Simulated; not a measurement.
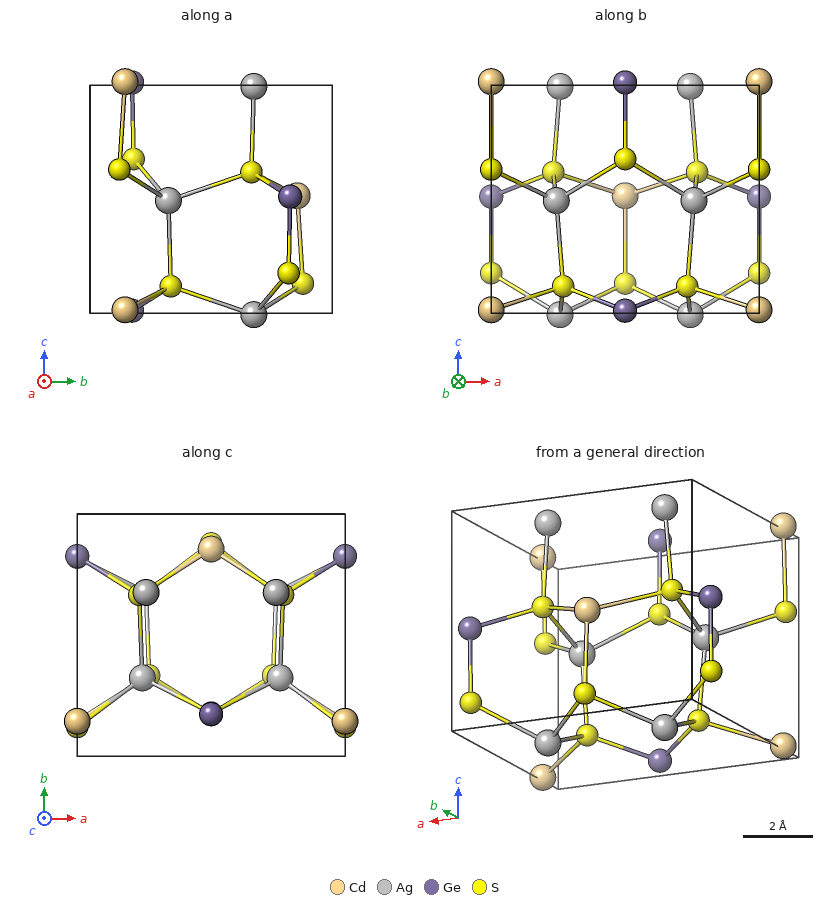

The structure above is drawn in ball-and-stick style and viewed along the a axis, along the b axis, along the c axis and from a general direction. The parallelepiped is the conventional unit cell.

Cell constants: a = 7.79 Å, b = 7.04 Å, c = 6.64 Å, α = 90.00°, β = 90.00°, γ = 90.00°.

What is the formula unit?

Answer. CdAg2GeS4. The cell holds 2 Cd, 4 Ag, 2 Ge, 8 S, counting shared atoms by their share.

What is the Hermann-Mauguin symbol of the space group?

Answer. Pmn2_1 (No. 31).

What kind of network do the bonds form?

Answer. The bonds build a three-dimensional framework.

Starting structure: a structure listed in the Materials Project. Earlier steps of the study may have refined or changed the cell and positions. A calculation with the program used it as input.

Cost: the run behind this (16 atoms in its input) needed 4.6 min of wall time on one thread of Arm Neoverse V2. The host was shared, and the program was a development build.
